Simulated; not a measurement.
HfO₂: geometry relaxation (part 1 of 2)

System: HfO₂ (12 atoms in the cell).
Method: DFT PBE, scalar-relativistic, plane waves, PAW.

The structure derives from a Materials Project entry. The run did not end well. It belongs to a series of runs on one base structure; here: volume × 1.06, shape and atoms relaxed. Figures and captions count atoms from 1; the log counts them from 0 in places.

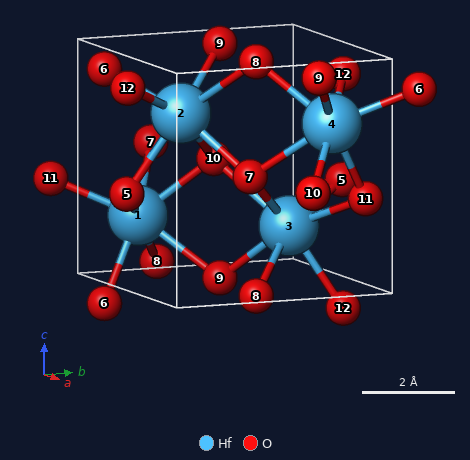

*The starting structure (ball-and-stick view of the cell of the calculation, seen slightly off an axis; bonded neighbours outside the cell are drawn too; atoms are numbered from 1 in the order of the input). An atom can appear more than once, as a periodic image.*

The input
```yaml
crystal:
  lattice:
    - [5.4179946541, 0.0, 0.0]
    - [0.0, 5.154426664, 0.0]
    - [0.0, 0.0, 5.1957600958]
  atoms:
    - { symbol: Hf, position: [0.0332828391, 0.2643984631, 0.2357496797] }
    - { symbol: Hf, position: [0.4667171609, 0.2643984631, 0.7357496797] }
    - { symbol: Hf, position: [0.5332828391, 0.7356015369, 0.2357496797] }
    - { symbol: Hf, position: [0.9667171609, 0.7356015369, 0.7357496797] }
    - { symbol: O, position: [0.3622044456, 0.0610286351, 0.387899875] }
    - { symbol: O, position: [0.1377955544, 0.0610286351, 0.887899875] }
    - { symbol: O, position: [0.7193074647, 0.4692813285, 0.4893504453] }
    - { symbol: O, position: [0.7806925353, 0.4692813285, 0.9893504453] }
    - { symbol: O, position: [0.2806925353, 0.5307186715, 0.9893504453] }
    - { symbol: O, position: [0.2193074647, 0.5307186715, 0.4893504453] }
    - { symbol: O, position: [0.8622044456, 0.9389713649, 0.387899875] }
    - { symbol: O, position: [0.6377955544, 0.9389713649, 0.887899875] }
basis:
  ecutwfc: 420
kpoints:
  mp_grid: { grid: [4, 6, 6] }
hamiltonian:
  xc: pbe
scf:
  occupations: { method: gaussian, width: 0.02 }
output:
  forces: true
  stress: true
  eigenvalues: true
relax:
  adjacent_minimum: "off"
  f_tol: 0.01
  max_steps: 30
  cell: { stress_tol: 0.1, fix: [volume] }
```

Run on 2 threads of Intel Xeon @ 2.50GHz (Skylake/Cascade Lake), 189 GiB of memory available, shared host.

Launched with:
```bash
dft run input.yaml --threads 2 --pin off --max-ram 5120MiB --backend cpu --events-out ev --progress --plain --runs-dir out
```

What the program printed
```
Engine: dft, x86_64-unknown-linux-gnu
Pseudopotentials: kind: paw
Pseudopotential: Hf, paw, valence charge 26, recommended cutoff 420 eV (normal), Hf.paw
Pseudopotential: O, paw, valence charge 6, recommended cutoff 420 eV (normal), O.paw
Functional definition: PBE
  parameter kappa = 0.804
  parameter beta = 0.06672455060314922
  exchange = pbe_x(kappa = kappa, mu = beta*pi^2/3)
  correlation = pbe_c(beta = beta)
Crystal: 12 atoms, lattice volume = 145.100 Å³
Basis set: ecut = 420 eV, 2851 PW (Γ), exchange–correlation on 80×72×72 points (8 copies of the dense FFT grid, shifted against one another)
Bands: 92, of which v1, the nominal top of the filled ones, is band 76 counted from 1 (75 counted from 0)
Symmetry: 4 space group operations
Space group: Pca21 (ITA 29), of the structure as read, at distance tolerance 5.3e-5 Å
k-points: 48 of 144 (time reversal used)
Non-local potential: Hf, projectors of the file, l = 0: 3, l = 1: 2, l = 2: 2, l = 3: 3
Non-local potential: O, projectors of the file, l = 0: 2, l = 1: 2, l = 2: 1
PAW form: soft (Blöchl's): semilocal exchange-correlation on the pseudo side does not see the compensation charge
PAW one-centre angular grid: Hf, 590 points (default); XC on 64 Gauss nodes
PAW one-centre angular grid: O, 110 points (default); XC on 64 Gauss nodes
Initial density: superposition of atomic densities (neutral atoms: chi_scale 0, normalization atom), corrected by the library's trained network
Initial wavefunctions: pseudopotential atomic-orbital guess
Functional: x = pbe(κ = 0.804, μ = 0.2195149727645171), c = pbe(β = 0.06672455060314922)
SCF iter   1: F=—  HF=-67446.128374 eV  |F-HF|=—  |Δ(HF+E_count)|=         —  Δρ=3.15e-3  dr2=1.11e-2  ethr=1.77e-3  ⟨swp⟩=6.0  Hψ=13431  notcnv=0  defer=141
preconditioner: auto → Resta (q_TF=auto, 2.750 Å⁻¹)  ε∞=5.3  [insulator: Δε(μ)=4.322 eV  Ē_g=17.846 eV  σ=0.020 eV  W_gap=1.00  n_scr=56 (ndim 8)  ℏωp=37.0 eV  f_vac=0.054  D(μ)=0.00/eV (n_scr^D=0)  ε∞_Penn≈5.3]
SCF iter   2: F=—  HF=-67446.129306 eV  |F-HF|=—  |Δ(HF+E_count)|=   9.32e-4  Δρ=1.53e-3  dr2=1.44e-3  ethr=7.31e-6  ⟨swp⟩=2.0  Hψ=8291  notcnv=0  defer=445
SCF iter   3: F=—  HF=-67446.129761 eV  |F-HF|=—  |Δ(HF+E_count)|=   4.54e-4  Δρ=7.24e-4  dr2=4.70e-4  ethr=9.47e-7  ⟨swp⟩=2.0  Hψ=6655  notcnv=0  defer=445
SCF iter   4: F=—  HF=-67446.130007 eV  |F-HF|=—  |Δ(HF+E_count)|=   2.47e-4  Δρ=1.30e-4  dr2=2.82e-5  ethr=3.09e-7  ⟨swp⟩=2.0  Hψ=6842  notcnv=0  defer=445
SCF iter   5: F=—  HF=-67446.129839 eV  |F-HF|=—  |Δ(HF+E_count)|=   1.69e-4  Δρ=8.03e-5  dr2=7.43e-6  ethr=1.86e-8  ⟨swp⟩=2.0  Hψ=7618  notcnv=0  defer=445
SCF iter   6: F=—  HF=-67446.129837 eV  |F-HF|=—  |Δ(HF+E_count)|=   1.61e-6  Δρ=2.59e-5  dr2=7.47e-7  ethr=4.89e-9  ⟨swp⟩=2.0  Hψ=7424  notcnv=0  defer=445
SCF iter   7: F=-67446.129838 eV  HF=-67446.129838 eV  |F-HF|=2.38e-8  |Δ(HF+E_count)|=   5.10e-7  Δρ=6.54e-6  dr2=4.63e-8  ethr=6.58e-11  ⟨swp⟩=9.1  Hψ=21570  notcnv=0
SCF 1 converged in 7 iterations: F = -67446.129838 eV  dr2 = 4.63e-8
  greatest PAW one-centre occupation: 0.999 electrons in one spin orbital (limit 2), on the Hf atom at site 2 (counted from 0), in its partial waves of l = 0
relax step   1: F+E_penalty+E_count = -67446.12983767 eV  Δ(F+E_penalty+E_count) = +0.000e0 eV  max|allowed force component| = 1.004e-1 eV/Å  Δτ_max = 0.0000 Å  P = -10.724 GPa  Ω = 145.100 Å³  fix = [volume]  reactions: volume -10.724 GPa  (7 SCF iters, dr2 threshold 1.00e-7 eV, accepted)
Basis set: ecut = 420 eV, 2859 PW (Γ), exchange–correlation on 80×72×72 points (8 copies of the dense FFT grid, shifted against one another)
Initial density: handed on by an earlier stage of this run
Initial wavefunctions: those handed on with the density
iter 1 solved again at ethr=1.38e-6 eV; its pass at ethr=3.10e-3 eV (dr2=2.10e-3 eV) is discarded
SCF iter   1: F=—  HF=-67446.139869 eV  |F-HF|=—  |Δ(HF+E_count)|=         —  Δρ=1.77e-3  dr2=2.06e-3  ethr=1.38e-6  ⟨swp⟩=2.4  Hψ=15431  notcnv=0
preconditioner: auto → Resta (q_TF=auto, 2.750 Å⁻¹)  ε∞=5.3  [insulator: Δε(μ)=4.335 eV  Ē_g=17.856 eV  σ=0.020 eV  W_gap=1.00  n_scr=56 (ndim 8)  ℏωp=37.0 eV  f_vac=0.056  D(μ)=0.00/eV (n_scr^D=0)  ε∞_Penn≈5.3]
SCF iter   2: F=—  HF=-67446.139648 eV  |F-HF|=—  |Δ(HF+E_count)|=   2.21e-4  Δρ=9.35e-4  dr2=5.72e-4  ethr=1.36e-6  ⟨swp⟩=1.4  Hψ=4471  notcnv=0
SCF iter   3: F=—  HF=-67446.139419 eV  |F-HF|=—  |Δ(HF+E_count)|=   2.29e-4  Δρ=3.55e-4  dr2=1.40e-4  ethr=3.76e-7  ⟨swp⟩=2.0  Hψ=5608  notcnv=0
SCF iter   4: F=—  HF=-67446.139399 eV  |F-HF|=—  |Δ(HF+E_count)|=   1.92e-5  Δρ=7.22e-5  dr2=7.00e-6  ethr=9.20e-8  ⟨swp⟩=2.0  Hψ=7166  notcnv=0
SCF iter   5: F=-67446.139401 eV  HF=-67446.139401 eV  |F-HF|=3.07e-8  |Δ(HF+E_count)|=   1.71e-6  Δρ=2.47e-5  dr2=6.13e-7  ethr=4.14e-10  ⟨swp⟩=6.1  Hψ=20635  notcnv=0
SCF 2 converged in 5 iterations: F = -67446.139401 eV  dr2 = 6.13e-7
  greatest PAW one-centre occupation: 0.999 electrons in one spin orbital (limit 2), on the Hf atom at site 1 (counted from 0), in its partial waves of l = 0
relax step   2: F+E_penalty+E_count = -67446.13940112 eV  Δ(F+E_penalty+E_count) = -9.563e-3 eV  max|allowed force component| = 1.089e-1 eV/Å  Δτ_max = 0.0134 Å  P = -10.303 GPa  Ω = 145.100 Å³  energy of the carried Pulay correction = +4.469e-16 eV  fix = [volume]  reactions: volume -10.303 GPa  (5 SCF iters, dr2 threshold 6.30e-7 eV, accepted)
Basis set: ecut = 420 eV, 2847 PW (Γ), exchange–correlation on 80×72×72 points (8 copies of the dense FFT grid, shifted against one another)
iter 1 solved again at ethr=3.22e-5 eV; its pass at ethr=3.10e-3 eV (dr2=4.90e-2 eV) is discarded
SCF iter   1: F=—  HF=-67446.180306 eV  |F-HF|=—  |Δ(HF+E_count)|=         —  Δρ=8.54e-3  dr2=4.92e-2  ethr=3.22e-5  ⟨swp⟩=3.2  Hψ=17923  notcnv=0
preconditioner: auto → Resta (q_TF=auto, 2.750 Å⁻¹)  ε∞=5.3  [insulator: Δε(μ)=4.531 eV  Ē_g=17.891 eV  σ=0.020 eV  W_gap=1.00  n_scr=56 (ndim 8)  ℏωp=37.0 eV  f_vac=0.059  D(μ)=0.00/eV (n_scr^D=0)  ε∞_Penn≈5.3]
SCF iter   2: F=—  HF=-67446.176155 eV  |F-HF|=—  |Δ(HF+E_count)|=   4.15e-3  Δρ=4.69e-3  dr2=1.59e-2  ethr=3.22e-5  ⟨swp⟩=2.2  Hψ=5195  notcnv=0
SCF iter   3: F=—  HF=-67446.175943 eV  |F-HF|=—  |Δ(HF+E_count)|=   2.12e-4  Δρ=1.19e-3  dr2=1.78e-3  ethr=1.05e-5  ⟨swp⟩=2.1  Hψ=6346  notcnv=0
SCF iter   4: F=—  HF=-67446.175613 eV  |F-HF|=—  |Δ(HF+E_count)|=   3.30e-4  Δρ=3.71e-4  dr2=1.58e-4  ethr=1.17e-6  ⟨swp⟩=2.0  Hψ=7192  notcnv=0
SCF iter   5: F=—  HF=-67446.175406 eV  |F-HF|=—  |Δ(HF+E_count)|=   2.08e-4  Δρ=1.46e-4  dr2=2.18e-5  ethr=1.04e-7  ⟨swp⟩=2.0  Hψ=7262  notcnv=0
SCF iter   6: F=—  HF=-67446.175407 eV  |F-HF|=—  |Δ(HF+E_count)|=   1.15e-6  Δρ=6.46e-5  dr2=4.53e-6  ethr=1.43e-8  ⟨swp⟩=2.0  Hψ=7227  notcnv=0
SCF iter   7: F=-67446.175408 eV  HF=-67446.175408 eV  |F-HF|=1.68e-7  |Δ(HF+E_count)|=   1.40e-6  Δρ=2.09e-5  dr2=5.42e-7  ethr=4.88e-10  ⟨swp⟩=3.8  Hψ=17902  notcnv=0
the search or the solves at the SCF's close seem to have found levels that the self-consistency loop had missed (the run counts 1). By its estimate they hold under 1e-12 electrons; where the run keeps them, the occupations were computed again with them
SCF 3 converged in 7 iterations: F = -67446.175408 eV  dr2 = 5.42e-7
  greatest PAW one-centre occupation: 0.999 electrons in one spin orbital (limit 2), on the Hf atom at site 3 (counted from 0), in its partial waves of l = 0
relax step   3: F+E_penalty+E_count = -67446.17540829 eV  Δ(F+E_penalty+E_count) = -3.601e-2 eV  max|allowed force component| = 1.239e-1 eV/Å  Δτ_max = 0.0746 Å  P = -7.826 GPa  Ω = 145.100 Å³  energy of the carried Pulay correction = +4.469e-16 eV  fix = [volume]  reactions: volume -7.826 GPa  (7 SCF iters, dr2 threshold 7.41e-7 eV, accepted)
Basis set: ecut = 420 eV, 2855 PW (Γ), exchange–correlation on 80×72×72 points (8 copies of the dense FFT grid, shifted against one another)
iter 1 solved again at ethr=8.59e-5 eV; its pass at ethr=3.10e-3 eV (dr2=1.30e-1 eV) is discarded
SCF iter   1: F=—  HF=-67446.238352 eV  |F-HF|=—  |Δ(HF+E_count)|=         —  Δρ=1.44e-2  dr2=1.31e-1  ethr=8.59e-5  ⟨swp⟩=3.5  Hψ=19243  notcnv=0
preconditioner: auto → Resta (q_TF=auto, 2.750 Å⁻¹)  ε∞=5.2  [insulator: Δε(μ)=4.817 eV  Ē_g=17.945 eV  σ=0.020 eV  W_gap=1.00  n_scr=52 (ndim 8)  ℏωp=37.0 eV  f_vac=0.061  D(μ)=0.00/eV (n_scr^D=0)  ε∞_Penn≈5.2]
SCF iter   2: F=—  HF=-67446.223179 eV  |F-HF|=—  |Δ(HF+E_count)|=   1.52e-2  Δρ=7.63e-3  dr2=3.77e-2  ethr=8.59e-5  ⟨swp⟩=3.0  Hψ=5819  notcnv=0
SCF iter   3: F=—  HF=-67446.222484 eV  |F-HF|=—  |Δ(HF+E_count)|=   6.95e-4  Δρ=2.09e-3  dr2=5.30e-3  ethr=2.48e-5  ⟨swp⟩=4.0  Hψ=9381  notcnv=0
SCF iter   4: F=—  HF=-67446.221338 eV  |F-HF|=—  |Δ(HF+E_count)|=   1.15e-3  Δρ=6.09e-4  dr2=4.97e-4  ethr=3.49e-6  ⟨swp⟩=2.0  Hψ=7887  notcnv=0
SCF iter   5: F=—  HF=-67446.221466 eV  |F-HF|=—  |Δ(HF+E_count)|=   1.28e-4  Δρ=2.70e-4  dr2=7.50e-5  ethr=3.27e-7  ⟨swp⟩=2.0  Hψ=7275  notcnv=0
SCF iter   6: F=—  HF=-67446.221472 eV  |F-HF|=—  |Δ(HF+E_count)|=   5.96e-6  Δρ=1.20e-4  dr2=1.58e-5  ethr=4.93e-8  ⟨swp⟩=2.0  Hψ=7319  notcnv=0
SCF iter   7: F=—  HF=-67446.221474 eV  |F-HF|=—  |Δ(HF+E_count)|=   2.25e-6  Δρ=3.59e-5  dr2=1.58e-6  ethr=1.04e-8  ⟨swp⟩=2.0  Hψ=7015  notcnv=0
SCF iter   8: F=-67446.221475 eV  HF=-67446.221475 eV  |F-HF|=2.24e-9  |Δ(HF+E_count)|=   7.21e-7  Δρ=1.34e-5  dr2=2.88e-7  ethr=6.31e-10  ⟨swp⟩=5.4  Hψ=18671  notcnv=0
SCF 4 converged in 8 iterations: F = -67446.221475 eV  dr2 = 2.88e-7
relax step   4: F+E_penalty+E_count = -67446.22147509 eV  Δ(F+E_penalty+E_count) = -4.607e-2 eV  max|allowed force component| = 9.784e-2 eV/Å  Δτ_max = 0.1123 Å  P = -3.486 GPa  Ω = 145.100 Å³  energy of the carried Pulay correction = +4.469e-16 eV  fix = [volume]  reactions: volume -3.486 GPa  (8 SCF iters, dr2 threshold 9.59e-7 eV, accepted)
iter 1 solved again at ethr=2.54e-4 eV; its pass at ethr=3.10e-3 eV (dr2=3.86e-1 eV) is discarded
SCF iter   1: F=—  HF=-67446.368599 eV  |F-HF|=—  |Δ(HF+E_count)|=         —  Δρ=2.54e-2  dr2=3.91e-1  ethr=2.54e-4  ⟨swp⟩=3.1  Hψ=21740  notcnv=0
preconditioner: auto → Resta (q_TF=auto, 2.750 Å⁻¹)  ε∞=5.2  [insulator: Δε(μ)=4.952 eV  Ē_g=18.045 eV  σ=0.020 eV  W_gap=1.00  n_scr=52 (ndim 8)  ℏωp=37.0 eV  f_vac=0.063  D(μ)=0.00/eV (n_scr^D=0)  ε∞_Penn≈5.2]
SCF iter   2: F=—  HF=-67446.312983 eV  |F-HF|=—  |Δ(HF+E_count)|=   5.56e-2  Δρ=1.32e-2  dr2=1.05e-1  ethr=2.54e-4  ⟨swp⟩=3.8  Hψ=8721  notcnv=0
SCF iter   3: F=—  HF=-67446.309769 eV  |F-HF|=—  |Δ(HF+E_count)|=   3.21e-3  Δρ=2.99e-3  dr2=1.06e-2  ethr=6.93e-5  ⟨swp⟩=4.1  Hψ=9291  notcnv=0
SCF iter   4: F=—  HF=-67446.308242 eV  |F-HF|=—  |Δ(HF+E_count)|=   1.53e-3  Δρ=1.10e-3  dr2=1.68e-3  ethr=6.96e-6  ⟨swp⟩=2.1  Hψ=8831  notcnv=0
SCF iter   5: F=—  HF=-67446.308261 eV  |F-HF|=—  |Δ(HF+E_count)|=   1.89e-5  Δρ=4.45e-4  dr2=2.50e-4  ethr=1.11e-6  ⟨swp⟩=2.0  Hψ=6966  notcnv=0
SCF iter   6: F=—  HF=-67446.308321 eV  |F-HF|=—  |Δ(HF+E_count)|=   5.97e-5  Δρ=2.19e-4  dr2=6.33e-5  ethr=1.65e-7  ⟨swp⟩=2.0  Hψ=7294  notcnv=0
SCF iter   7: F=—  HF=-67446.308323 eV  |F-HF|=—  |Δ(HF+E_count)|=   2.02e-6  Δρ=4.36e-5  dr2=2.88e-6  ethr=4.16e-8  ⟨swp⟩=2.0  Hψ=6954  notcnv=0
SCF iter   8: F=-67446.308326 eV  HF=-67446.308326 eV  |F-HF|=6.83e-8  |Δ(HF+E_count)|=   2.82e-6  Δρ=1.54e-5  dr2=3.10e-7  ethr=3.94e-10  ⟨swp⟩=7.5  Hψ=23830  notcnv=0
SCF 5 converged in 8 iterations: F = -67446.308326 eV  dr2 = 3.10e-7
relax step   5: F+E_penalty+E_count = -67446.30832553 eV  Δ(F+E_penalty+E_count) = -8.685e-2 eV  max|allowed force component| = 2.704e-1 eV/Å  Δτ_max = 0.1993 Å  P = +3.666 GPa  Ω = 145.100 Å³  energy of the carried Pulay correction = +4.469e-15 eV  fix = [volume]  reactions: volume +3.666 GPa  (8 SCF iters, dr2 threshold 5.98e-7 eV, accepted)
Basis set: ecut = 420 eV, 2839 PW (Γ), exchange–correlation on 80×72×72 points (8 copies of the dense FFT grid, shifted against one another)
iter 1 solved again at ethr=2.79e-4 eV; its pass at ethr=3.10e-3 eV (dr2=4.24e-1 eV) is discarded
SCF iter   1: F=—  HF=-67446.497256 eV  |F-HF|=—  |Δ(HF+E_count)|=         —  Δρ=2.53e-2  dr2=4.43e-1  ethr=2.79e-4  ⟨swp⟩=3.4  Hψ=24388  notcnv=0
preconditioner: auto → Resta (q_TF=auto, 2.750 Å⁻¹)  ε∞=5.2  [insulator: Δε(μ)=4.783 eV  Ē_g=18.069 eV  σ=0.020 eV  W_gap=1.00  n_scr=48 (ndim 8)  ℏωp=37.0 eV  f_vac=0.066  D(μ)=0.00/eV (n_scr^D=0)  ε∞_Penn≈5.2]
SCF iter   2: F=—  HF=-67446.406852 eV  |F-HF|=—  |Δ(HF+E_count)|=   9.04e-2  Δρ=1.29e-2  dr2=1.03e-1  ethr=2.79e-4  ⟨swp⟩=4.1  Hψ=9389  notcnv=0
SCF iter   3: F=—  HF=-67446.391470 eV  |F-HF|=—  |Δ(HF+E_count)|=   1.54e-2  Δρ=2.24e-3  dr2=4.55e-3  ethr=6.80e-5  ⟨swp⟩=3.8  Hψ=9491  notcnv=0
SCF iter   4: F=—  HF=-67446.392051 eV  |F-HF|=—  |Δ(HF+E_count)|=   5.81e-4  Δρ=1.31e-3  dr2=2.02e-3  ethr=2.99e-6  ⟨swp⟩=2.8  Hψ=8907  notcnv=0
SCF iter   5: F=—  HF=-67446.391680 eV  |F-HF|=—  |Δ(HF+E_count)|=   3.71e-4  Δρ=2.59e-4  dr2=7.20e-5  ethr=1.33e-6  ⟨swp⟩=2.0  Hψ=7276  notcnv=0
SCF iter   6: F=—  HF=-67446.391542 eV  |F-HF|=—  |Δ(HF+E_count)|=   1.38e-4  Δρ=1.26e-4  dr2=1.91e-5  ethr=4.74e-8  ⟨swp⟩=2.0  Hψ=7522  notcnv=0
SCF iter   7: F=-67446.391533 eV  HF=-67446.391532 eV  |F-HF|=1.04e-6  |Δ(HF+E_count)|=   9.45e-6  Δρ=3.06e-5  dr2=1.17e-6  ethr=7.89e-10  ⟨swp⟩=7.5  Hψ=28259  notcnv=0
SCF 6 converged in 7 iterations: F = -67446.391533 eV  dr2 = 1.17e-6
relax step   6: F+E_penalty+E_count = -67446.39153350 eV  Δ(F+E_penalty+E_count) = -8.321e-2 eV  max|allowed force component| = 9.997e-2 eV/Å  Δτ_max = 0.1328 Å  P = +6.974 GPa  Ω = 145.100 Å³  energy of the carried Pulay correction = +4.469e-16 eV  fix = [volume]  reactions: volume +6.974 GPa  (7 SCF iters, dr2 threshold 1.20e-6 eV, accepted)
iter 1 solved again at ethr=1.86e-5 eV; its pass at ethr=3.10e-3 eV (dr2=2.83e-2 eV) is discarded
SCF iter   1: F=—  HF=-67446.406927 eV  |F-HF|=—  |Δ(HF+E_count)|=         —  Δρ=6.24e-3  dr2=2.68e-2  ethr=1.86e-5  ⟨swp⟩=4.0  Hψ=19182  notcnv=0
preconditioner: auto → Resta (q_TF=auto, 2.750 Å⁻¹)  ε∞=5.2  [insulator: Δε(μ)=4.834 eV  Ē_g=18.024 eV  σ=0.020 eV  W_gap=1.00  n_scr=48 (ndim 8)  ℏωp=37.0 eV  f_vac=0.061  D(μ)=0.00/eV (n_scr^D=0)  ε∞_Penn≈5.2]
SCF iter   2: F=—  HF=-67446.400823 eV  |F-HF|=—  |Δ(HF+E_count)|=   6.10e-3  Δρ=3.14e-3  dr2=5.81e-3  ethr=1.76e-5  ⟨swp⟩=4.0  Hψ=9319  notcnv=0
SCF iter   3: F=—  HF=-67446.399683 eV  |F-HF|=—  |Δ(HF+E_count)|=   1.14e-3  Δρ=4.57e-4  dr2=1.34e-4  ethr=3.82e-6  ⟨swp⟩=3.0  Hψ=9408  notcnv=0
```

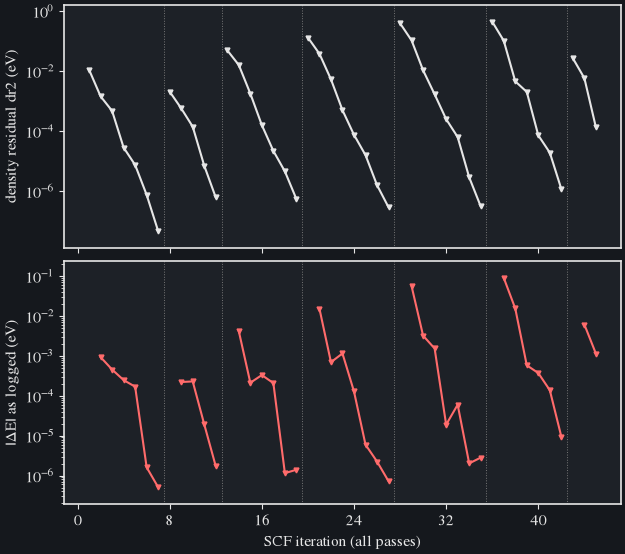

*Convergence of the self-consistent field: density residual dr2 and size of the energy change against the SCF iteration. Dotted lines part the SCF passes that the log prints in full.*

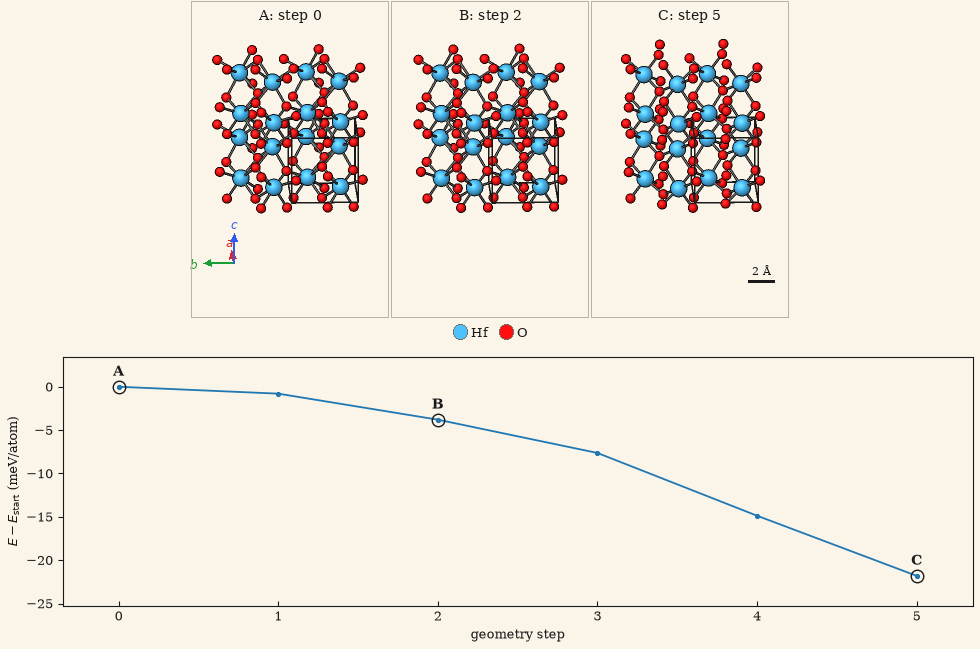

*Frames of the relaxation (ball-and-stick view of the cell of the calculation, repeated 1 × 2 × 2, with bonded neighbours outside it, seen at an oblique angle) above the curves, on which the letters mark them (the first geometry is step 0 here and step 1 in the log).*
